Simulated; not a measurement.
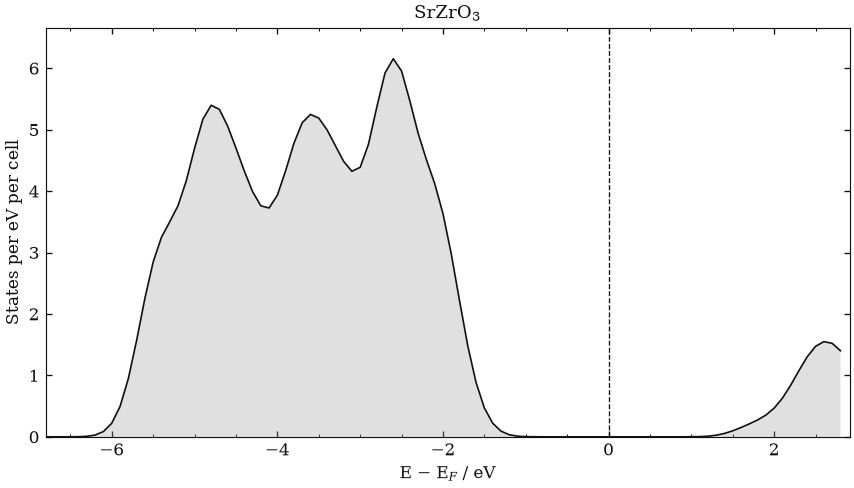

Density of states. Energies are counted from the Fermi level. The DOS curve is built from the levels of the k mesh with Gaussians 0.55 eV wide, which also blur the band edges; ripples of that width can come from the mesh.

System: cubic perovskite-type SrZrO3, space group Pm-3m (No. 221), 5 atoms in the cell, relaxed with r2SCAN.

```cif
data_structure
_symmetry_space_group_name_H-M 'Pm-3m'
_symmetry_Int_Tables_number 221
_cell_length_a 4.1477
_cell_length_b 4.1477
_cell_length_c 4.1477
_cell_angle_alpha 90.000
_cell_angle_beta 90.000
_cell_angle_gamma 90.000
_cell_volume 71.35
loop_
_atom_site_label
_atom_site_type_symbol
_atom_site_symmetry_multiplicity
_atom_site_Wyckoff_symbol
_atom_site_fract_x
_atom_site_fract_y
_atom_site_fract_z
_atom_site_occupancy
Sr1 Sr 1 b 0.50000 0.50000 0.50000 1
Zr1 Zr 1 a 0.00000 0.00000 0.00000 1
O1 O 3 d 0.00000 0.50000 0.00000 1
```

Computed with an electronic-structure code: PBE, built-in PAW set, no spin polarisation, no spin-orbit coupling, 6×6×6 k mesh, 420 eV cutoff, Fermi-Dirac smearing of 0.02 eV.

Is there a gap at the Fermi level, and how wide?

Answer. There is a gap; over the k points computed it is 3.36 eV (indirect; the smallest direct gap on the k mesh is 3.65 eV).

LDA, GGA and most meta-GGA functionals understate gaps. SrZrO3 is cubic only at high temperature; at room temperature it is distorted.

Cost: the PBE band structure behind this (5 atoms in its input) needed 1.2 s on 4 threads of Arm Neoverse V2, with a peak memory of 0.36 GiB. The command was `dft run input.yaml --threads 4 --pin off --max-ram 6451MiB --backend cpu --events-out ev --progress --plain --runs-dir out`. The host was shared, so the time is rough. The program was a development build.
